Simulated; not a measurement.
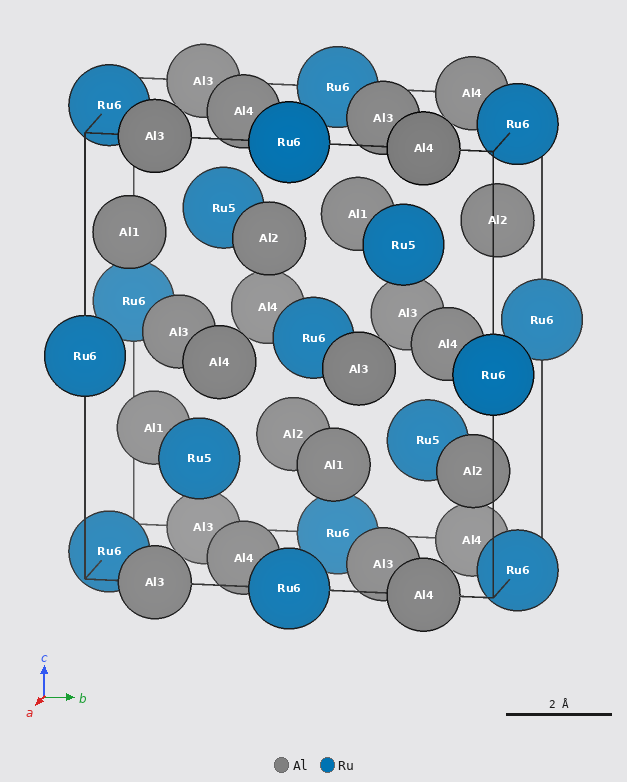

**Figure 1.** The input geometry of the first run (spheres-only view of the cell 4 times as large as that of the calculation, set on its symmetry axes, seen slightly off an axis; atoms are numbered from 1 in the order of the input).

**Two runs on Al₂Ru**

System: Al₂Ru (Fddd, 6 atoms in the cell).
Method of the first run: DFT LDA, scalar-relativistic, plane waves, PAW, no spin polarisation.

The structure derives from a Materials Project entry. Text and figures count atoms from 1; the logs count them from 0 in places.

## Input, the first run
```yaml
crystal:
  lattice:
    - [0.0, 3.9898374997, 4.3915250777]
    - [2.3524746913, 0.0, 4.3915250777]
    - [2.3524746913, 3.9898374997, 0.0]
  atoms:
    - { symbol: Al, position: [0.07906103, 0.42093897, 0.07906103] }
    - { symbol: Al, position: [0.42093897, 0.07906103, 0.42093897] }
    - { symbol: Al, position: [0.17093897, 0.82906103, 0.17093897] }
    - { symbol: Al, position: [0.82906103, 0.17093897, 0.82906103] }
    - { symbol: Ru, position: [0.75, 0.75, 0.75] }
    - { symbol: Ru, position: [0.5, 0.5, 0.5] }
basis:
  ecutwfc: 420
kpoints:
  mp_grid: { grid: [10, 10, 10] }
hamiltonian:
  xc: lda
scf:
  occupations: { method: gaussian, width: 0.01 }
output:
  forces: true
  stress: true
  eigenvalues: true
```

Launched with:
```bash
dft run input.yaml --threads 1 --pin off --max-ram 2560MiB --backend cpu --events-out ev --progress --plain --runs-dir out
```

Hardware: 1 thread of AMD EPYC (Zen 3), 189 GiB of memory available, shared host.

## Output, shortened to warnings, some set-up lines, iterations and results (the first run)
```
Basis set: ecut = 420 eV, 1625 PW (Γ)
Symmetry: 8 space group operations
k-points: 171 of 1000
Initial density: superposition of atomic densities (neutral atoms: chi_scale 0, normalization atom), corrected by the library's trained network
[...]
SCF iter   1: F=—  HF=-13572.308096 eV  |F-HF|=—  |Δ(HF+E_count)|=         —  Δρ=6.35e-3  dr2=2.81e-2  ethr=1.77e-3  ⟨swp⟩=7.1  Hψ=22708  notcnv=0
SCF iter   2: F=—  HF=-13572.303853 eV  |F-HF|=—  |Δ(HF+E_count)|=   4.24e-3  Δρ=2.49e-3  dr2=2.23e-3  ethr=6.39e-5  ⟨swp⟩=2.5  Hψ=8194  notcnv=0  defer=248
SCF iter   3: F=—  HF=-13572.303597 eV  |F-HF|=—  |Δ(HF+E_count)|=   2.55e-4  Δρ=5.47e-4  dr2=8.77e-5  ethr=5.06e-6  ⟨swp⟩=2.6  Hψ=7273  notcnv=0  defer=78
SCF iter   4: F=—  HF=-13572.303601 eV  |F-HF|=—  |Δ(HF+E_count)|=   3.14e-6  Δρ=4.65e-5  dr2=1.54e-6  ethr=1.99e-7  ⟨swp⟩=2.5  Hψ=7293  notcnv=0  defer=78
SCF iter   5: F=-13572.303601 eV  HF=-13572.303601 eV  |F-HF|=2.03e-8  |Δ(HF+E_count)|=   9.94e-8  Δρ=9.79e-6  dr2=5.57e-8  ethr=3.51e-9  ⟨swp⟩=2.0  Hψ=7349  notcnv=0  …
SCF iter   6: F=-13572.303601 eV  HF=-13572.303601 eV  |F-HF|=1.64e-11  |Δ(HF+E_count)|=   7.64e-9  Δρ=1.63e-6  dr2=9.28e-10  ethr=1.27e-10  ⟨swp⟩=3.7  Hψ=16636  notcnv=0
SCF 1 converged in 6 iterations: F = -13572.303601 eV  dr2 = 9.28e-10
SCF converged after 6 iterations
Free energy (F): -13572.303601 eV
Harris-Foulkes:  -13572.303601 eV  (|F-HF|=1.64e-11)
Internal energy: -13572.303601 eV  (E = F + TS)
E sigma→0 (E₀):  -13572.303601 eV
Fermi energy:    13.958277 eV
--- Per-component energies (eV) ---
  E_band       = -296.554129
  E_kinetic    = 1133.789733
  E_local      = -4217.316430  (includes V_loc(G=0)·N_el)
  E_nonlocal   = 742.228203
  E_hartree    = 1557.299448
  E_xc         = -541.791898
  E_vxc        = -601.870596  (∫ρ·V_xc dr)
  E_paw        = -8457.970601  (= ΣΔE_a)
  E_vpaw       = -467.984900  (= ΣTr[D̂ρ^β])
  E_aug_tail   = -0.000473  (compensation charges beyond the density's cutoff)
  E_ewald      = -3789.907819
  E_core_change = 1.366236  (= ΣΔE_core)
  E_smearing   = -0.000000  (= −TS)
  E_closure    = -0.000000  (closes the sum)
  Σ components = -13572.303601   (vs F -13572.303601, Δ=0.00e0)
--- Forces (eV/Å), atoms counted from 1 ---
  atom   1  Al     0.00000000    -0.05308127     0.00000000
  atom   2  Al    -0.00000000     0.05308127     0.00000000
  atom   3  Al     0.00000000     0.05308127     0.00000000
  atom   4  Al     0.00000000    -0.05308127     0.00000000
  atom   5  Ru     0.00000000     0.00000000     0.00000000
  atom   6  Ru     0.00000000     0.00000000     0.00000000
  max |Σ_I F_I| component: 6.94e-18 eV/Å
--- Stress (GPa, compression-positive) ---
       -4.844164       0.000000       0.000000
        0.000000      -4.132343       0.000000
        0.000000       0.000000      -5.177445
  P = ⅓ Tr σ = -4.7180 GPa (-47.180 kbar)
```

For the second run the input was changed thus:
```diff
-  xc: lda
+  xc: pbe
+  populations: true
+  write_density: true
+  write_potential: true
+  elf: true
+  volumetric_format: npy
```

What does this change do to the results?

The total energies belong to different methods, so their difference says nothing on which is more stable or more accurate. The pressure goes from −4.72 to 3.87 GPa. The largest force goes from 0.053 to 0.028 eV/Å. The functional changes from LDA to PBE. Along LDA, PBEsol, PBE and RPBE the binding weakens and the preferred volume grows, so the same cell is under more pressure with the later ones. The number of SCF iterations is the same. On the same kind of shared host the second run took about 1.5 times as long.

## Output, shortened to warnings, some set-up lines, iterations and results (the second run)
```
Basis set: ecut = 420 eV, 1625 PW (Γ), exchange–correlation on 80×72×64 points (8 copies of the dense FFT grid, shifted against one another)
Symmetry: 8 space group operations
k-points: 171 of 1000
Initial density: superposition of atomic densities (neutral atoms: chi_scale 0, normalization atom), corrected by the library's trained network
[...]
SCF iter   1: F=—  HF=-13911.526245 eV  |F-HF|=—  |Δ(HF+E_count)|=         —  Δρ=3.78e-3  dr2=1.03e-2  ethr=1.77e-3  ⟨swp⟩=7.1  Hψ=22701  notcnv=0
SCF iter   2: F=—  HF=-13911.525363 eV  |F-HF|=—  |Δ(HF+E_count)|=   8.82e-4  Δρ=1.60e-3  dr2=8.99e-4  ethr=2.34e-5  ⟨swp⟩=2.3  Hψ=9409  notcnv=0  defer=250
SCF iter   3: F=—  HF=-13911.525625 eV  |F-HF|=—  |Δ(HF+E_count)|=   2.62e-4  Δρ=4.15e-4  dr2=4.43e-5  ethr=2.04e-6  ⟨swp⟩=2.4  Hψ=7710  notcnv=0  defer=250
SCF iter   4: F=—  HF=-13911.525622 eV  |F-HF|=—  |Δ(HF+E_count)|=   2.52e-6  Δρ=2.51e-5  dr2=4.00e-7  ethr=1.01e-7  ⟨swp⟩=2.1  Hψ=7087  notcnv=0  defer=250
SCF iter   5: F=-13911.525622 eV  HF=-13911.525622 eV  |F-HF|=1.66e-9  |Δ(HF+E_count)|=   4.51e-8  Δρ=6.34e-6  dr2=1.44e-8  ethr=9.08e-10  ⟨swp⟩=2.3  Hψ=7099  notcnv=0  …
SCF iter   6: F=-13911.525622 eV  HF=-13911.525622 eV  |F-HF|=2.93e-10  |Δ(HF+E_count)|=   2.28e-9  Δρ=1.14e-6  dr2=5.69e-10  ethr=3.26e-11  ⟨swp⟩=8.6  Hψ=28877  notcnv=0
SCF 1 converged in 6 iterations: F = -13911.525622 eV  dr2 = 5.69e-10
SCF converged after 6 iterations
Free energy (F): -13911.525622 eV
Harris-Foulkes:  -13911.525622 eV  (|F-HF|=2.93e-10)
Internal energy: -13911.525622 eV  (E = F + TS)
E sigma→0 (E₀):  -13911.525622 eV
Fermi energy:    14.228942 eV
--- Per-component energies (eV) ---
  E_band       = -286.796853
  E_kinetic    = 1133.771725
  E_local      = -4203.656047  (includes V_loc(G=0)·N_el)
  E_nonlocal   = 728.927145
  E_hartree    = 1558.217897
  E_xc         = -545.804878
  E_vxc        = -601.819376  (∫ρ·V_xc dr)
  E_paw        = -8793.073280  (= ΣΔE_a)
  E_vpaw       = -460.456362  (= ΣTr[D̂ρ^β])
  E_aug_tail   = -0.000366  (compensation charges beyond the density's cutoff)
  E_ewald      = -3789.907819
  E_smearing   = -0.000000  (= −TS)
  E_closure    = 0.000000  (closes the sum)
  Σ components = -13911.525622   (vs F -13911.525622, Δ=0.00e0)
--- Forces (eV/Å), atoms counted from 1 ---
  atom   1  Al     0.00000000     0.02831971     0.00000000
  atom   2  Al     0.00000000    -0.02831971     0.00000000
  atom   3  Al     0.00000000    -0.02831971     0.00000000
  atom   4  Al     0.00000000     0.02831971     0.00000000
  atom   5  Ru     0.00000000     0.00000000     0.00000000
  atom   6  Ru     0.00000000     0.00000000     0.00000000
  max |Σ_I F_I| component: 0.00e0 eV/Å
--- Stress (GPa, compression-positive) ---
        3.824856       0.000000       0.000000
        0.000000       4.012821       0.000000
        0.000000       0.000000       3.772257
  P = ⅓ Tr σ = 3.8700 GPa (38.700 kbar)
--- Löwdin populations: 6 sites ---
  site symbol       q [e]
     0     Al      2.9337
     1     Al      2.9337
     2     Al      2.9337
     3     Al      2.9337
     4     Ru     16.0038
     5     Ru     16.0038
  spilling = 0.005855 (of n_electrons = 44.000000)
```

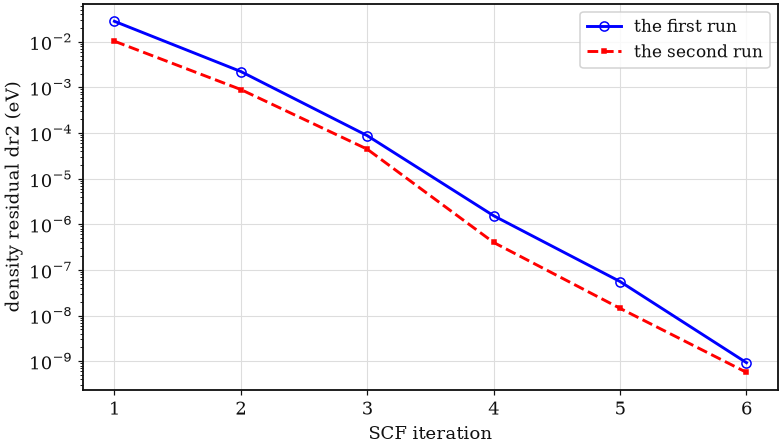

**Figure 2.** Convergence of the two runs: density residual dr2 against the SCF iteration. The first run takes 6 iterations in all, and the second run takes 6.

## The two runs side by side

| quantity | the first run | the second run |
| --- | --- | --- |
| outcome | converged | converged |
| free energy per atom (eV) | −2262.0506 | −2318.5876 |
| gap on the mesh (eV) | 0.07 | 0.09 |
| pressure (GPa) | −4.72 | 3.87 |
| largest force (eV/Å) | 0.053 | 0.028 |
| SCF iterations | 6 | 6 |
| irreducible k-points | 171 | 171 |
| plane waves at Γ | 1625 | 1625 |
| wall time (shared host) | 52 s | 77 s |
